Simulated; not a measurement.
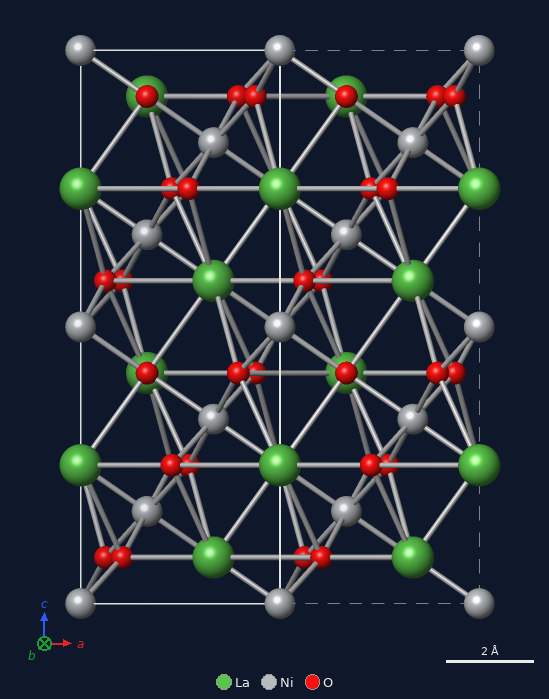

View along the b axis, drawn as a ball-and-stick model. 2×2×1 cells are drawn; the solid outline is the conventional unit cell.

Cell parameters: a = 5.344 Å, b = 5.344 Å, c = 12.844 Å, α = 90.00°, β = 90.00°, γ = 120.00°.

The composition is LaNiO3.

**To which lattice type does it belong?**

Rhombohedral (trigonal R) lattice; the crystal system is trigonal.

**What lies around O?**

Each O has four La and two Ni in a distorted octahedral arrangement (about 2.4 to 2.9 Å to La, 1.9 Å to Ni).

**What kind of network do the bonds form?**

The bonds build a three-dimensional framework.

Origin of the cell: a structure based on an entry of the Materials Project. The geometry comes from a coarse first relaxation with DFT LDA, scalar-relativistic, plane waves, PAW.

Time and hardware: a run of the LDA cell relaxation behind this (10 atoms in its input) needed 19 s of wall time on 8 threads of AMD EPYC 9R45 (Zen 5), with a peak memory of 0.92 GiB. The host was shared with other jobs. The program was a development build.
